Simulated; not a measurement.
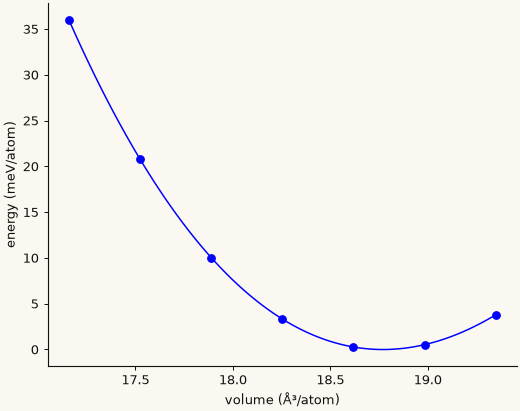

The picture above shows the energy against volume for Ge, space group Cmcm (No. 63).

Structure:
```
Ge
1.0
     1.48805   -2.59469    0.00000
     1.48805    2.59469    0.00000
     0.00000    0.00000    4.72760
Ge
2
Direct
  0.33345 0.66655 0.25000
  0.66655 0.33345 0.75000
```

Method: plane-wave DFT, no spin polarisation; energies at scaled volumes of the given cell, shape and fractions fixed, counted from the fit's minimum, third-order Birch-Murnaghan fit. Level: r2SCAN.

k mesh 10×10×6; occupations Fermi–Dirac; smearing width 0.05 eV; potentials built-in PAW; wave cutoff 500 eV; density cutoff 2000 eV.

This calculation gives: equilibrium volume 18.77 Å³/atom and bulk modulus 71.7 GPa.

Now the level changes from r2SCAN to PBEsol. The second calculation uses wave cutoff 420.0 eV. Predict the effect.

The equilibrium volume falls from 18.77 to 18.37 Å³/atom (−2.1 %) and the bulk modulus rises from 71.7 to 76.6 GPa (+6.8 %).

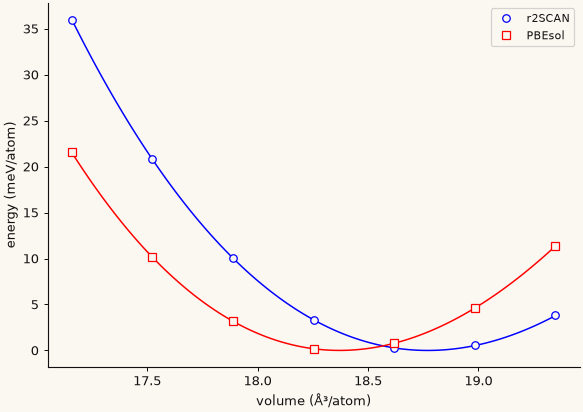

The two results together.

For both, limits of the calculation: the atomic fractions, and in a volume scan the shape, are frozen while scaling, which makes layered, chain and framework solids too stiff.

V0 and the bulk modulus come from third-order Birch–Murnaghan fits.

Wall-clock times with 2 atoms in the input: PBEsol single point (7 runs), 2.8 to 4.1 s each on one thread; r2SCAN single point (7 runs), 4.8 to 6.4 s each on 2 threads; PBEsol equation of state, 22 s on one thread; r2SCAN equation of state, 41 s on 2 threads. They ran on Intel Xeon at 2.3 GHz or Intel Xeon at 2.7 GHz. Each time covers all that its run computed. The hosts were shared, so the times are rough. The program was a development build.
